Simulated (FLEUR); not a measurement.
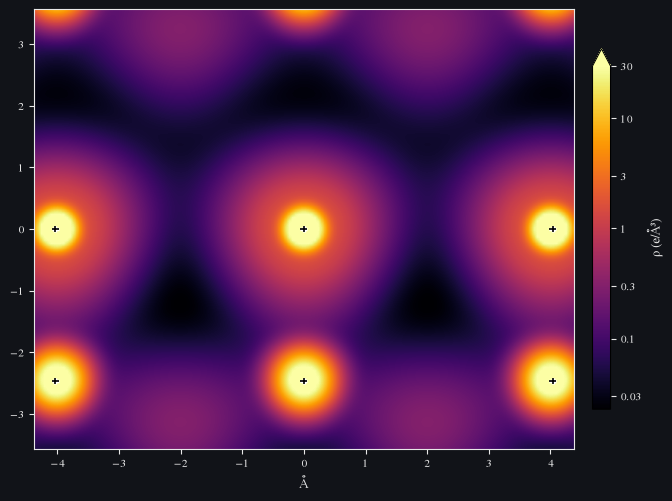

The total electron density on a plane through atoms (crosses mark nuclei in the plane).

The calculation used Kohn-Sham DFT of a periodic cell, PBE, all-electron in FLEUR.

Candidates:
A. Ge, a = 5.15 Å, b = 5.15 Å, c = 2.79 Å, α = 90.00°, β = 90.00°, γ = 90.00°. Space group I4₁/amd; a cell that goes back to a database of computed crystals (as listed there, or changed since), not necessarily the ambient phase.
B. ZnO, a = 3.25 Å, b = 3.25 Å, c = 5.21 Å, α = 90.00°, β = 90.00°, γ = 120.00°. Space group P6₃mc.
C. MgS, a = 4.03 Å, b = 4.03 Å, c = 6.43 Å, α = 90.00°, β = 90.00°, γ = 120.00°. Space group P6₃mc; a cell that goes back to a database of computed crystals (as listed there, or changed since), not necessarily the ambient phase.

### Which candidate gave the map?

Candidate C: MgS on the (100) plane of the conventional cell, which holds S and Mg. Mg–S (2.47 Å): ρ is about 0.36 e/Å³ halfway.

Run times: 3 timed runs behind this (PBE single point; inputs of 2 to 4 atoms) took 2.6 to 13 min of wall time each, on one thread of Arm Neoverse V1 or Arm Neoverse V2. Launch command: `inpgen -f crystal.txt -profile fastHighL; fleur_MPI`. The hosts were shared, so the times are rough.
